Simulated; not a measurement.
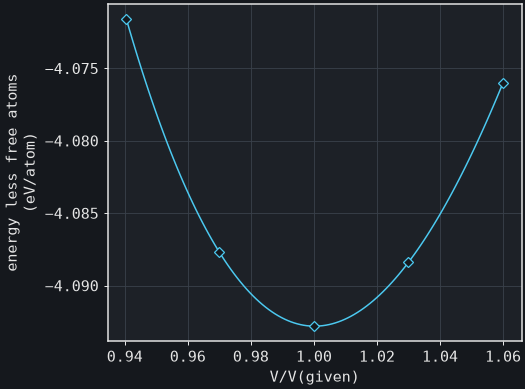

Plotted: energy less free atoms against V/V(given).

Method: periodic Kohn-Sham DFT of a crystal at fixed atoms, scaled to the stated factor times the given cell; pressure positive in compression, energy less spherical unpolarised free atoms. Level: PBE.

Question: For which of these solids was it computed?
A. Sb, Pm-3m (No. 221), 30.0 Å³/atom
B. S, Fd-3m (No. 227), 24.3 Å³/atom
C. LaAs, Fm-3m (No. 225), 28.7 Å³/atom
D. ZnAg, Pm-3m (No. 221), 15.7 Å³/atom

Answer: A, Sb: energy less free atoms from −4.0928 eV/atom to −4.0716 eV/atom, V0 30 Å³/atom, B0 56.3 GPa. The others give: LaAs, energy less free atoms from −6.3222 eV/atom to −6.2647 eV/atom, V0 29.72 Å³/atom, B0 65.1 GPa; ZnAg, energy less free atoms from −1.9600 eV/atom to −1.9198 eV/atom, V0 16.15 Å³/atom, B0 91.8 GPa; S, energy less free atoms from −3.1082 eV/atom to −3.1024 eV/atom, V0 24.3 Å³/atom, B0 43.6 GPa.

For LaAs, limits of the calculation: no spin-orbit coupling on heavy atoms.

For Sb, limits of the calculation: no spin-orbit coupling on heavy atoms.

Timing: 20 timed runs behind this took 3.6 to 16 s of wall time each (median 8.8 s), on one thread (processor not recorded). The program was a development build.
